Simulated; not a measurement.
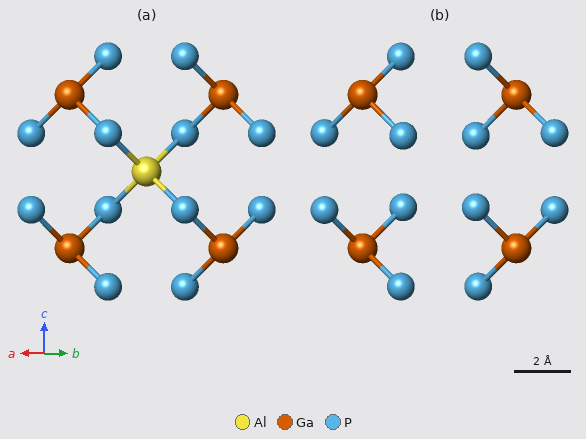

Left: perfect AlGaP2. Right: the same region with one point defect, after relaxing the atoms in a supercell of 16 sites. A ball-and-stick model of the atoms within 5.4 Å of one point, in a slice 5.0 Å thick across the line of sight, seen along [110].

The calculation used DFT PBE, scalar-relativistic, plane waves, PAW. Set-up: plane-wave cutoff 420 eV; k-point mesh 3 × 3 × 3; occupations gaussian; smearing width 0.01 eV; collinear spin. The cell is small and the k-mesh coarse, so the numbers are rough. A uniform background neutralises the charged cell. The axes drawn are those of the host's conventional cell.

Which defect is it?

An aluminium atom is taken out (a vacancy).

The charge state of the cell is −2.

How does the lattice respond?

Around the empty Al site the host had 4 P at 2.38 Å; after relaxation the nearest atoms are 4 P at 2.24 Å. Of the host's atoms, a phosphorus atom moves furthest from its site, by 0.14 Å.

Wall times, where recorded: PBE single point (16 atoms), 5.5 s on 4 threads of Arm Neoverse V1; PBE relaxation (15 atoms), 66 s on 4 threads of Intel Xeon at 2.5 GHz (Skylake/Cascade Lake). This isn't a like-for-like benchmark. The machines were shared with other jobs. The program was a development build.
